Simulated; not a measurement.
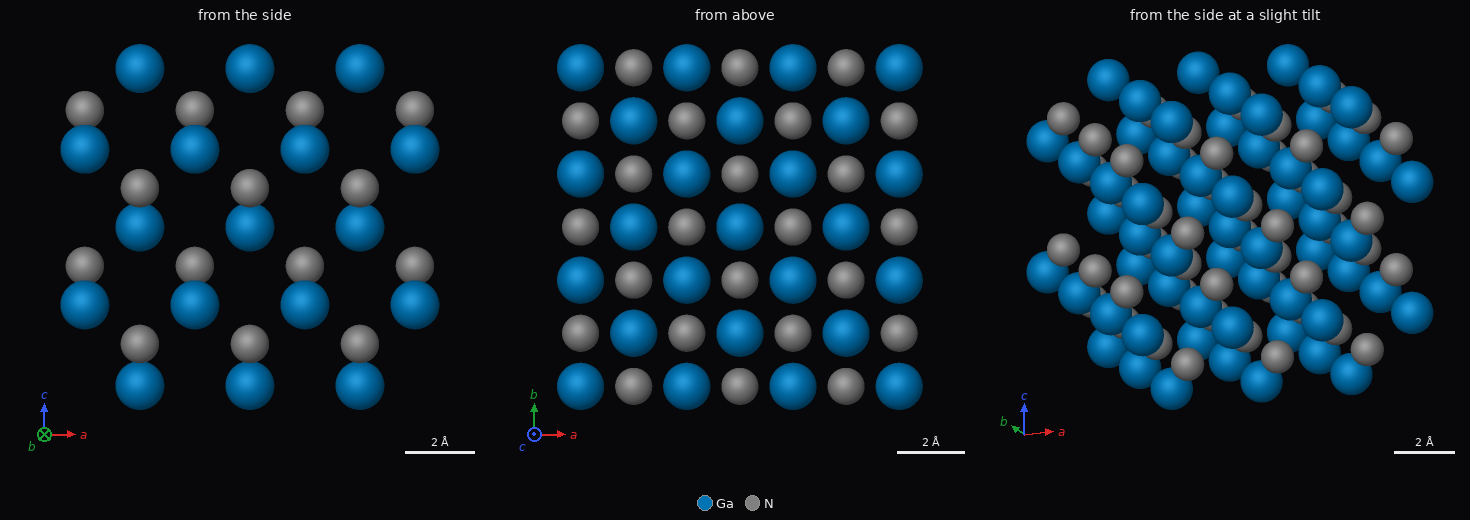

A spheres-only picture of a periodic slab, seen from the side, from above and from the side at a slight tilt. The surface normal points up in side views; the vacuum is left out. 3×3 cells are drawn in the plane, with atoms at the edges repeated.

The cell holds 5 Ga, 4 N. The slab was cut from bulk GaN (F-43m).

Question: Give the termination of both faces.

Answer: The top face ends in Ga, the bottom face in Ga. The two faces are alike.

Question: Read the thickness off the scale bar.

Answer: About 9 Å from the lowest to the highest atom.

Question: What is the stacking of atomic planes, top to bottom?

Answer: Nine planes: Ga / N / Ga / N / Ga / N / Ga / N / Ga.

Question: Which (hkl) is this?

Answer: (1 0 0).

The model was built from a structure based on an entry of the Materials Project, from which, or from its relaxed cell, a slab was cut. The atoms were relaxed in a fixed cell with DFT PBE, scalar-relativistic, plane waves, PAW.

Run time: the PBE relaxation behind this (9 atoms in its input) took 5 min of wall time on one thread of Intel Xeon at 2.5 GHz (Skylake/Cascade Lake), with a peak memory of 0.58 GiB. The host was shared, so the time is rough. The program was a development build.
